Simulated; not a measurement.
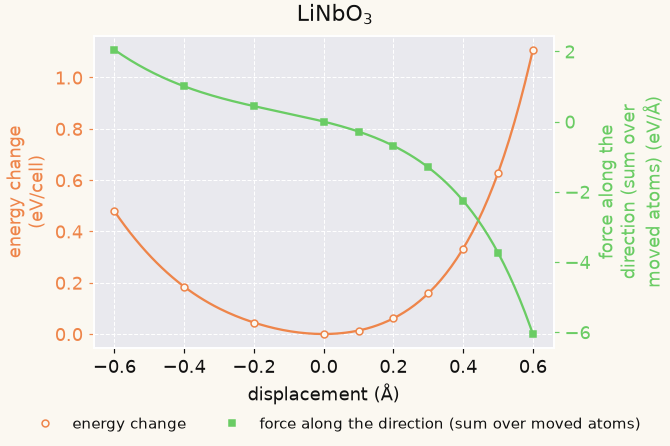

The picture above shows the energy change and force along the direction (sum over moved atoms) against displacement for LiNbO₃, space group R3c (No. 161).

Structure:
```
CELL_PARAMETERS angstrom
2.59484 1.49813 4.67218
-2.59484 1.49813 4.67218
0.00000 -2.99627 4.67218
ATOMIC_POSITIONS crystal
Li 0.28163 0.28163 0.28163
Li 0.78163 0.78163 0.78163
Nb 0.00042 0.00042 0.00042
Nb 0.50042 0.50042 0.50042
O 0.11059 0.35797 0.72107
O 0.72107 0.11059 0.35797
O 0.35797 0.72107 0.11059
O 0.22107 0.85797 0.61059
O 0.85797 0.61059 0.22107
O 0.61059 0.22107 0.85797
```

Computed with an electronic-structure code: one atom of a crystal moved along a line, all else fixed, by plane-wave density functional theory with PAW datasets, free energies less that of the undisturbed cell; scalar-relativistic. Level: PBE, no spin polarisation.

wave cutoff 420 eV; k mesh 6×6×6; occupations Gaussian; smearing width 0.05 eV; k shift (0, 0, 0) (mesh steps); start relaxed; moved atom 1; direction (0.4522, −0.8212, −0.3482) (Cartesian unit vector).

> Is the starting structure at a minimum along this coordinate?

Yes: the energy rises on both sides of the starting structure, which is therefore a minimum along this path.

> How does the force along the direction (sum over moved atoms) vary with displacement?

It falls from 2.04 eV/Å at displacement −0.6 Å to −6.05 eV/Å at 0.6 Å, and changes sign near 0.0 Å.

Cost: 10 of the runs behind this (PBE single point; inputs of 10 atoms) took 14 to 66 s of wall time each (median 46 s), on 2 threads of Intel Xeon at 2.5 GHz (Skylake/Cascade Lake). Launch command: `dft run input.yaml --threads 2 --pin off --max-ram 5120MiB --backend cpu --events-out ev --progress --plain --runs-dir out`. The hosts were shared with other jobs. The program was a development build.
